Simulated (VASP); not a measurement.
**TbHg: density, localisation and related maps**

```cif
data_structure
_symmetry_space_group_name_H-M 'P 1'
_symmetry_Int_Tables_number 1
_cell_length_a 3.6780
_cell_length_b 5.2015
_cell_length_c 5.2015
_cell_angle_alpha 90.000
_cell_angle_beta 90.000
_cell_angle_gamma 90.000
_cell_volume 99.51
loop_
_atom_site_label
_atom_site_type_symbol
_atom_site_fract_x
_atom_site_fract_y
_atom_site_fract_z
_atom_site_occupancy
Hg1 Hg 0.00000 0.50000 0.48941 1
Hg2 Hg 0.00000 0.00000 0.98941 1
Tb1 Tb 0.49979 0.99860 0.49606 1
Tb2 Tb 0.49979 0.49860 0.99606 1
```

Space group Pm (the symbol depends on the tolerance); changed on purpose from its base cell (atoms moved at random by about 0.05 A); computed pressure about 5 GPa in this cell; spin-polarised.

All numbers below come from Kohn-Sham DFT of a periodic cell, PBE, VASP PAW PBE potentials, recommended in VASP.

Core electrons are frozen (PAW), and the valence fields are smoothed inside the atomic spheres.

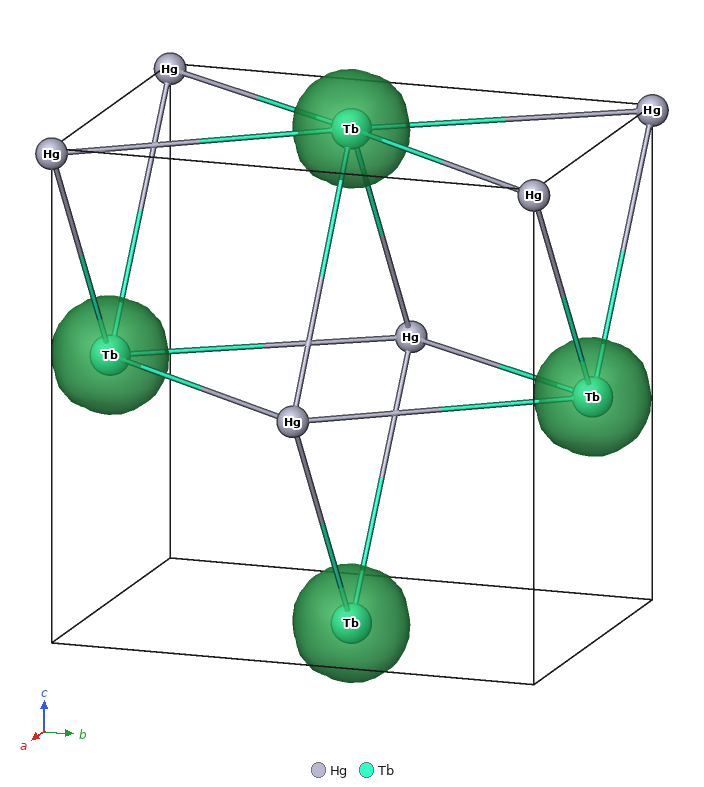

Figure 1. Isosurface of the magnetisation density (up minus down) at +2 e/Å³ (green), seen slightly off an axis. Sticks mark near contacts.

Question: Which atoms carry the moments, and with what signs?

Answer: The largest spin moments sit on Tb: +5.7 μB (×2) in one cell of 4 atoms: parallel main moments, as the calculation's own cell holds one site of this kind. The cell of the calculation (2 atoms) carries 6.0 μB of net spin moment.

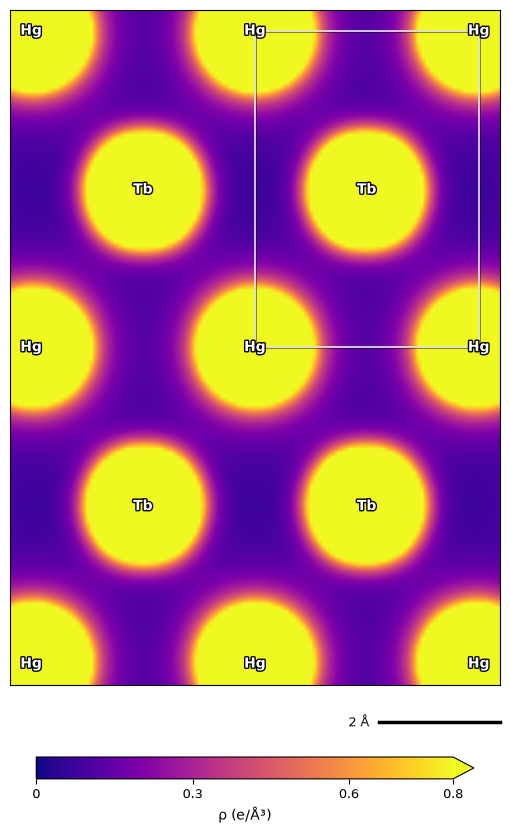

Figure 2. Valence electron density on the (001) plane of the cell of the magnetic structure.

Question: Read the bonding off the picture.

Answer:
- The plane passes through Hg and Tb nuclei.
- Tb–Hg (3.18 Å): the density is about 0.18 e/Å³ at the midpoint.
- Tb–Hg (3.19 Å): ρ is about 0.17 e/Å³ halfway.
- Between the atoms the lowest density in this plane is 0.07 e/Å³.

The PBE single point behind this (2 atoms in its input) took 27 min (wall time) on one MPI rank of AMD EPYC 9R45 (Zen 5). The command was `mpirun -np 1 vasp_std > vasp.out`. The host was shared with other jobs.
